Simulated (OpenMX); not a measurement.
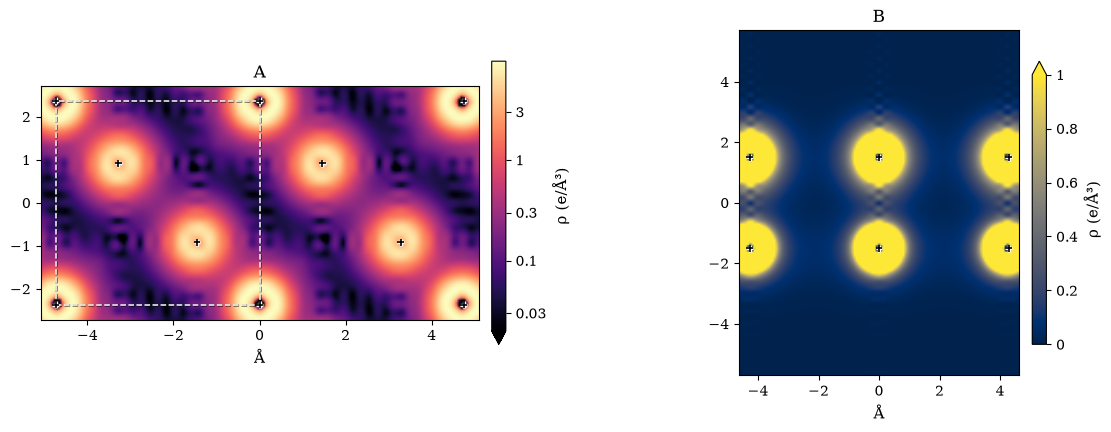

The valence pseudo-density of 2 systems, each on a plane through atoms (crosses mark nuclei in the plane).

Computed with OpenMX, Kohn-Sham DFT of a periodic cell, PBE, spin-orbit coupling, OpenMX 2013 PBE set.

System 1: SnO$_{2}$, the (001) plane of the conventional cell. Space group P4₂/mnm; not relaxed (largest force 0.4 eV/Å).

```
CELL_PARAMETERS angstrom
4.73800 0.00000 0.00000
0.00000 4.73800 0.00000
0.00000 0.00000 3.18650
ATOMIC_POSITIONS crystal
Sn 0.50000 0.50000 0.50000
Sn 0.00000 0.00000 0.00000
O 0.80710 0.19290 0.50000
O 0.69290 0.69290 0.00000
O 0.19290 0.80710 0.50000
O 0.30710 0.30710 0.00000
```

System 2: CdTe, the (110) plane of the calculation cell, a cut from vacuum to vacuum. Not relaxed (largest force component 0.3 eV/Å).

Question: Match each panel to its system.

Answer: Panel A is system 1, SnO$_{2}$: the plane holds Sn and O. Sn–O (2.06 Å): ρ is about 0.6 e/Å³ halfway. Panel B is system 2, CdTe: the plane holds Cd and Te. Cd–Te (3.01 Å): the density is about 0.09 e/Å³ at the midpoint.

Cost: of two timed runs behind this (PBE band structure with spin-orbit coupling; inputs of 2 to 6 atoms), the shorter took 3.4 min of wall time and the longer 17 min, on one thread of Intel Xeon 6975P-C (Granite Rapids) or Intel Xeon Platinum 8375C (Ice Lake). The hosts were shared with other jobs, which can slow a run.
